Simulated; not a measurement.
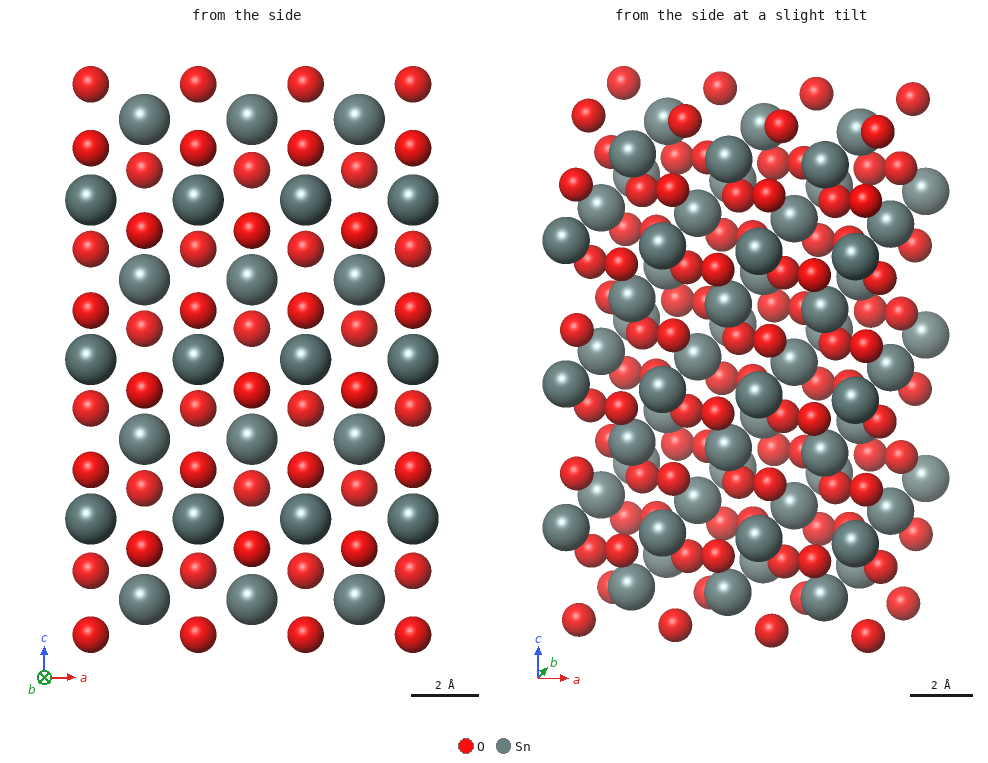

A spheres-only picture of a periodic slab, seen from the side and from the side at a slight tilt. The surface normal points up in side views; the vacuum is left out. 3×2 cells are drawn in the plane, with atoms at the edges repeated.

The cell holds 7 Sn, 14 O. The slab was cut from bulk SnO2 (P4_2/mnm).

Question: Name the terminations.

Answer: The top face ends in O, the bottom face in O. The two faces are alike.

Question: Give the thickness from the bottom atom to the top atom.

Answer: About 16 Å from the lowest to the highest atom.

Question: Which lattice plane is parallel to the surface?

Answer: (1 0 0).

Run with DFT PBEsol, scalar-relativistic, plane waves, PAW and these settings: plane waves to 420 eV, an 8×6×1 sampling of the Brillouin zone, Gaussian smearing of 0.05 eV, no spin polarisation.

Question: How do the band edges align with the vacuum level on the upper side?

Answer: The valence edge lies 8.02 eV below it (ionisation potential) and the conduction edge 6.71 eV (electron affinity). These are Kohn-Sham band edges, only estimates of the true removal and addition energies, and on cut faces they can belong to dangling-bond states in place of the bulk bands.

It goes back to a structure based on an entry of the Crystallography Open Database, from which, or from its relaxed cell, a slab was cut. The atoms were relaxed in a fixed cell with the program, DFT PBEsol, scalar-relativistic, plane waves, PAW.

Cost: the PBEsol relaxation behind this (21 atoms in its input) took 13 min on 2 threads of Arm Neoverse N1, with a peak memory of 1.5 GiB. The command was `dft run input.yaml --threads 2 --pin off --max-ram 5120MiB --backend cpu --events-out ev --progress --plain --runs-dir out`. The host was shared with other jobs. The program was a development build.
